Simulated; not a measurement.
Start from this file.

```
CELL_PARAMETERS angstrom
5.95462 0.00000 0.00000
0.00000 5.95462 0.00000
0.00000 0.00000 5.95462
ATOMIC_POSITIONS crystal
Ga 0.00000 0.00000 0.00000
Sb 0.25000 0.25000 0.75000
Ga 0.00000 0.50000 0.50000
Sb 0.25000 0.75000 0.25000
Ga 0.50000 0.00000 0.50000
Sb 0.75000 0.25000 0.25000
Ga 0.50000 0.50000 0.00000
Sb 0.75000 0.75000 0.75000
```

Summarise the structure in words.

Answer. The structure is one of GaSb. Space group F-43m (No. 216), lattice face-centred cubic. Its structure type: zinc blende (sphalerite type). With Z = 4, the cell contains 4 Ga, 4 Sb. Each Ga atom is coordinated by four Sb in a tetrahedral arrangement at 2.58 Å. The Sb atoms are each bonded to four Ga in a tetrahedral arrangement at 2.58 Å. The bonds build a three-dimensional framework.

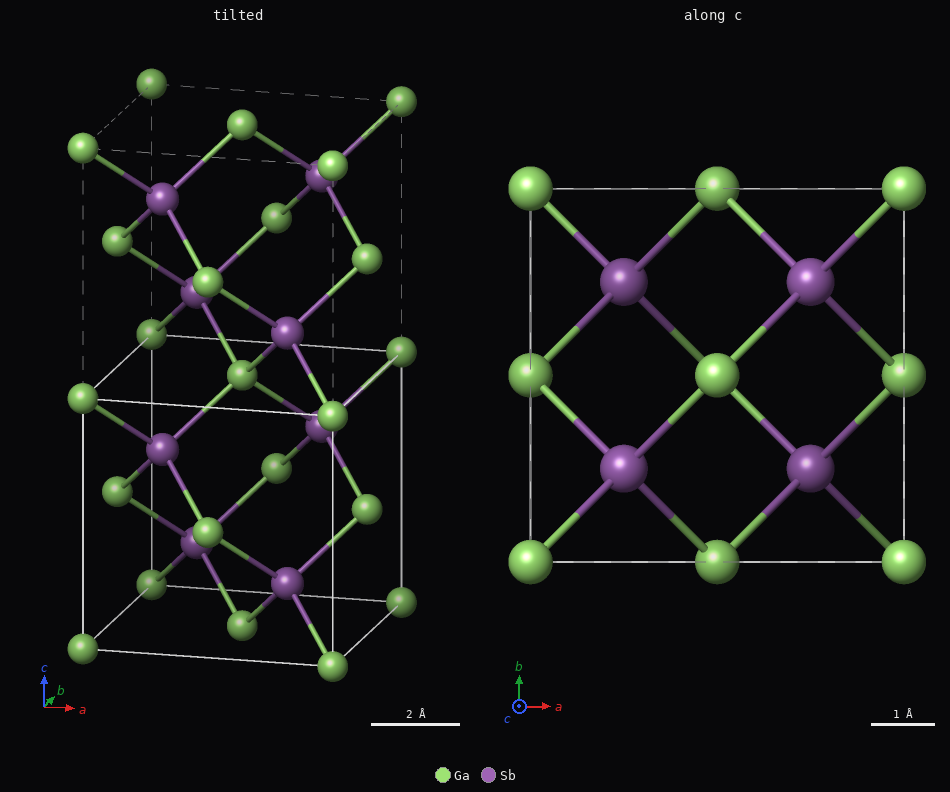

Figure: ball-and-stick view slightly off an axis and along the c axis. Shown are 1×1×2 repeats of the conventional unit cell, one of them outlined in solid lines.

The structure was taken from a structure as deposited in the Crystallography Open Database. The cell was then strained or its atoms displaced on purpose. The program was used for an electronic-structure calculation on it.

At this level of theory the run's own cell isn't at rest (compressed, at 8 GPa), so its distances can differ from those at equilibrium, the more so the softer the solid.

Timing: a run of the PBE single point behind this (2 atoms in its input) took 5.3 s of wall time on one thread of Intel Xeon Platinum 8259CL (Skylake/Cascade Lake), with a peak memory of 0.44 GiB. Launch command: `dft run input.yaml --threads 1 --pin off --max-ram 2560MiB --backend cpu --events-out ev --progress --plain --runs-dir out`. The host was shared with other jobs. The program was a development build.
